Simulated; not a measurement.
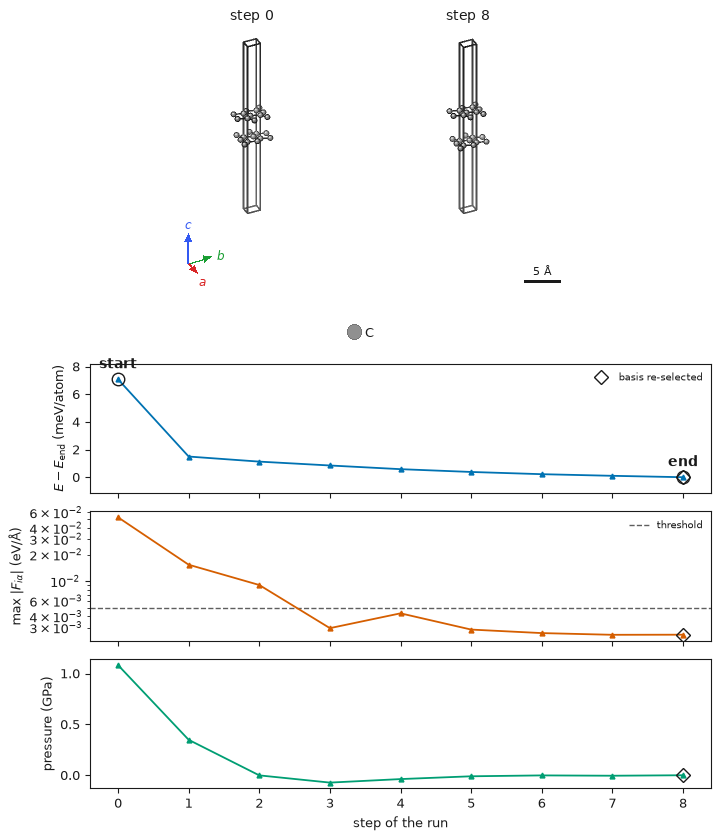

First and last geometry of a relaxation of crystalline C (set up in P-3m1), with the history of the run. The picture is a ball-and-stick view of the cell of the calculation, seen slightly off an axis.

The calculation used an electronic-structure code, DFT PBE, scalar-relativistic, plane waves, PAW. Settings: plane-wave cutoff 420 eV; k-point mesh 18 × 18 × 2; occupations gaussian; smearing width 0.1 eV; no spin polarisation; cell and atoms relaxed; force threshold 0.005 eV/Å; at most 80 steps.

What do the curves and the structures tell?

Answer. It converged. The largest moves relative to the cell, 0.51 Å, are those of C atoms. The volume changes by +0.4 %, with a = b 2.456 → 2.467 Å (+0.4 %), c 24.134 → 24.032 Å (−0.4 %). Among the contacts that change: C–C 1.418 → 1.424 Å. The space group stays P-3m1 (No. 164). The energy falls by 7.1 meV per atom in 7 accepted moves (8 points after the start). The largest force component goes from 0.053 to 0.0025 eV/Å. The pressure goes from 1.08 to 0.00 GPa. The SCF was repeated once at an unchanged geometry on a basis and grid sized afresh for the cell, which shifted the energy by 0.1 meV per atom at most.

Limits of the set-up: without a dispersion correction the spacing of layers or molecules that only dispersion holds together is unreliable.

Cost: a run of the PBE cell relaxation behind this (4 atoms in its input) took 44 s on one thread of virtual AMD Turin (Zen 5), with a peak memory of 0.46 GiB. Launch command: `dft run input.yaml --threads 1 --pin off --max-ram 2560MiB --backend cpu --events-out ev --progress --plain --runs-dir out`. The host was shared, and the program was a development build.
